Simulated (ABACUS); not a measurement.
System: zincblende InP, space group F-43m (No. 216), 2 atoms in the primitive cell. The cell is scaled uniformly. Method: r2SCAN, SG15 ONCV 1.2 PBE, DZP LCAO (the cutoffs set its grid) basis, no spin polarisation, no spin-orbit coupling, 6×6×6 k mesh, Fermi-Dirac smearing of 0.05 eV (ABACUS).

At 25.67 Å³/atom the lowest conduction levels at the points plotted lie 0.83 eV (Γ), 1.59 eV (L) and 2.07 eV (X) above the valence top at Γ.

Q: How does each level move from 23.66 Å³/atom to 26.68 Å³/atom?

A: Γ falls by 0.78 eV, L falls by 0.32 eV and X rises by 0.22 eV. Straight lines against ln V have slopes of −6.5 eV at Γ, −2.7 eV at L and +1.8 eV at X. The lowest is the one at Γ, over the whole range, so among these points the gap stays direct.

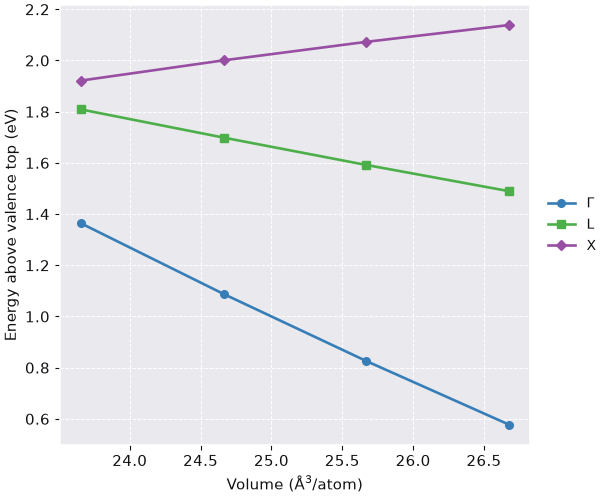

Lowest conduction level at each named k point, counted from the valence-band top at Γ.

| volume | Γ (eV) | L (eV) | X (eV) |
| --- | --- | --- | --- |
| 23.66 Å³/atom | 1.36 | 1.81 | 1.92 |
| 24.66 Å³/atom | 1.09 | 1.70 | 2.00 |
| 25.67 Å³/atom | 0.83 | 1.59 | 2.07 |
| 26.68 Å³/atom | 0.58 | 1.49 | 2.14 |

The atomic orbitals were generated for these runs and aren't a published set. The potentials were made for another functional. The basis of atomic orbitals isn't converged, which shifts gaps and empty levels. Spin-orbit coupling is left out, which matters for In. LDA, GGA and most meta-GGA functionals understate gaps.

Time and hardware: 4 timed runs behind this (r2SCAN equation of state; inputs of 2 atoms) took 9.2 to 11 s of wall time each, on 4 MPI ranks of AMD EPYC 9R45 (Zen 5). Launch command: `OMP_NUM_THREADS=1 mpirun -np 4 abacus > log`. The hosts were shared with other jobs, which can slow a run.
